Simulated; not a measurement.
System: TiAl3.

The calculation's input:

```
crystal:
  lattice:
    - [3.9818685118, 0.0, 0.0]
    - [0.0, 3.9818685118, 0.0]
    - [0.0, 0.0, 3.9818685118]
  atoms:
    - { symbol: Ti, position: [0.0, 0.0, 0.0] }
    - { symbol: Al, position: [0.0, 0.5, 0.5] }
    - { symbol: Al, position: [0.5, 0.0, 0.5] }
    - { symbol: Al, position: [0.5, 0.5, 0.0] }
hamiltonian:
  xc: r2scan
  pseudopotentials: { kind: paw }
kpoints:
  mp_grid: { grid: [7, 7, 7] }
scf:
  occupations: { method: fermi_dirac, width: 0.05 }
output:
  forces: true
  stress: true
  eigenvalues: true
  write_density: true
  write_potential: true
  elf: true
  volumetric_format: npy
```

Launched as:

```sh
dft run input.yaml --threads 2 --pin off --max-ram 5632MiB --backend cpu --events-out ev --progress --plain --runs-dir out
```

Below, planes, directions and counts refer to the conventional cell (a = 3.98 Å, b = 3.98 Å, c = 3.98 Å, α = 90.00°, β = 90.00°, γ = 90.00°).

Space group Pm-3m; a cell that goes back to a database of computed crystals (as listed there, or changed since), not necessarily the ambient phase; computed pressure about −2 GPa in this cell.

These are results of Kohn-Sham DFT of a periodic cell, r2SCAN, built-in PAW, not measurements.

### What can the converged valence pseudo-density and electron localisation function tell about the bonding?

Ti–Al (2.82 Å): the density is about 0.21 e/Å³ at the midpoint; the ELF is about 0.35 at the midpoint.

### Metal or insulator at this level of theory?

It is gapless in this calculation (a metal or semimetal).

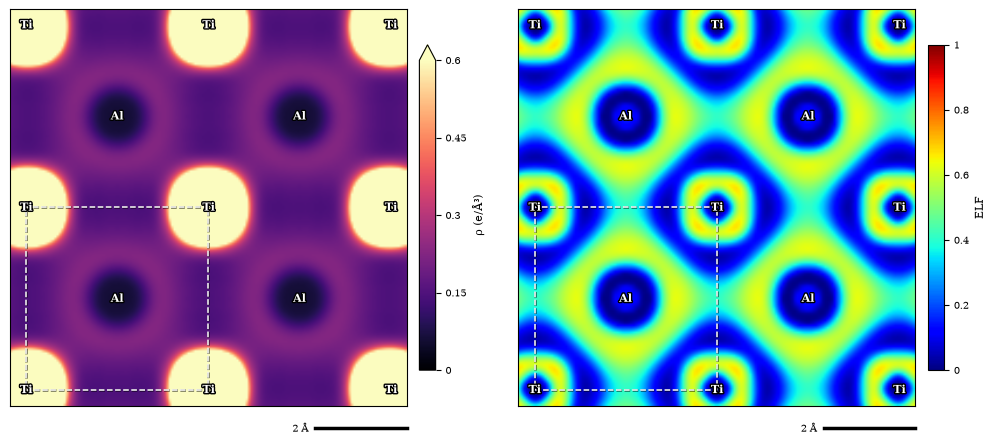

Computed valence pseudo-density and electron localisation function on the (100) plane of the conventional cell, in this order. 

Core electrons are frozen (PAW), and the valence fields are smoothed inside the atomic spheres.

The r2SCAN single point behind this (4 atoms in its input) took 4.3 s of wall time on 2 threads of Intel Xeon at 2.5 GHz (Skylake/Cascade Lake), with a peak memory of 0.47 GiB. The host was shared, and the program was a development build.
